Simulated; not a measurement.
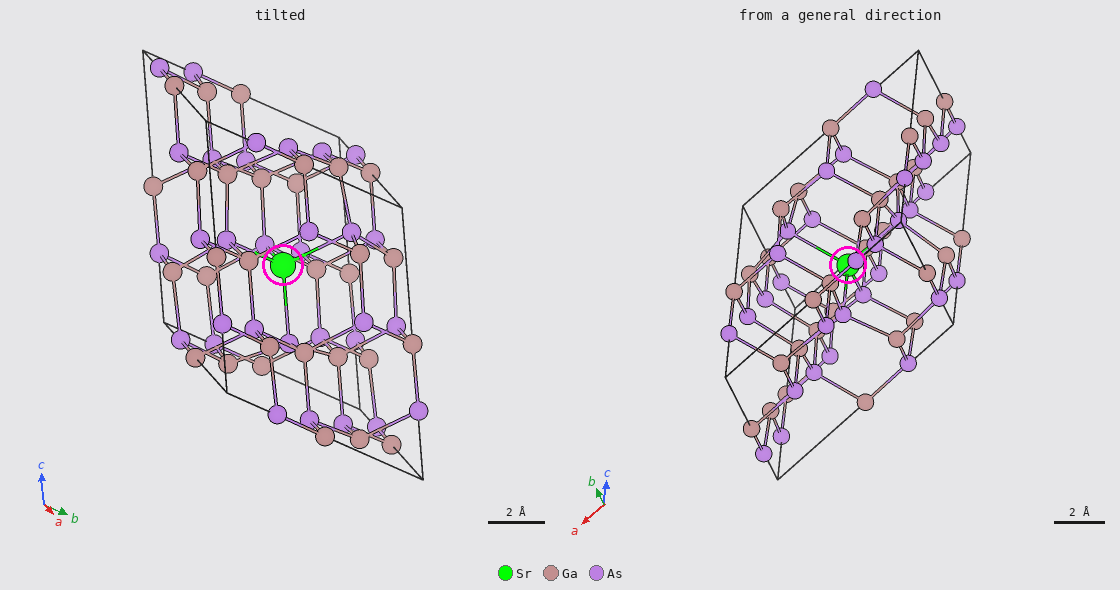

The crystal in a ball-and-stick representation, seen slightly off an axis and from a general direction. The edges of the supercell are marked. The host is GaAs, in a cell of 32 sites, and the cell carries a charge of -1. A ring marks the defect's site.

Identify the point defect.

Answer. Strontium on a gallium site (a substitutional impurity). It is bonded to four As in a tetrahedral arrangement at about 2.8 Å.

The atoms were relaxed in the host's cell with the program, DFT PBEsol, scalar-relativistic, plane waves, PAW.

Run time: the PBEsol relaxation behind this (32 atoms in its input) took 37 s on 8 threads of Arm Neoverse V1, with a peak memory of 2.2 GiB. The machine was shared, and the program was a development build.
